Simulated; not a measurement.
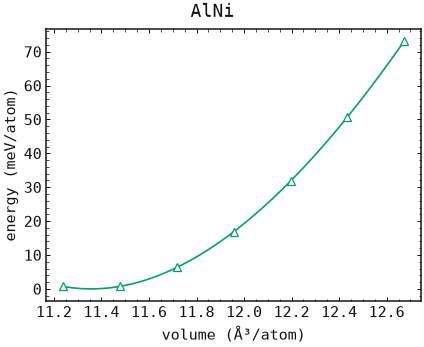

The picture above shows the energy against volume for AlNi, space group Pm-3m (No. 221).

Structure:
```xyz
2
Lattice="2.8810 0.0000 0.0000 0.0000 2.8810 0.0000 0.0000 0.0000 2.8810" Properties=species:S:1:pos:R:3 pbc="T T T"
Ni    1.4405    1.4405    1.4405
Al    0.0000    0.0000    0.0000
```

Calculation: plane-wave DFT, collinear spins; energies at scaled volumes of the given cell, shape and fractions fixed, counted from the fit's minimum, third-order Birch-Murnaghan fit. Level: LDA, collinear spin.

- k mesh: 9×9×9
- occupations: Fermi–Dirac
- smearing width: 0.05 eV
- potentials: built-in PAW
- wave cutoff: 420 eV
- density cutoff: 1680 eV

**What equilibrium volume and bulk modulus follow from the curve?**

A third-order Birch–Murnaghan fit gives V0 = 11.36 Å³/atom, B0 = 187 GPa and B′ = 4.4.

The computed values:

| volume (Å³/atom) | energy (meV/atom) |
| --- | --- |
| 11.24 | 0.72 |
| 11.48 | 0.75 |
| 11.72 | 6.33 |
| 11.96 | 16.85 |
| 12.20 | 31.79 |
| 12.43 | 50.70 |
| 12.67 | 73.11 |

Timing: the LDA equation of state behind this (2 atoms in its input) took 7 s on 2 threads of Intel Xeon Platinum 8559C (Emerald Rapids). The host was shared with other jobs. The program was a development build.
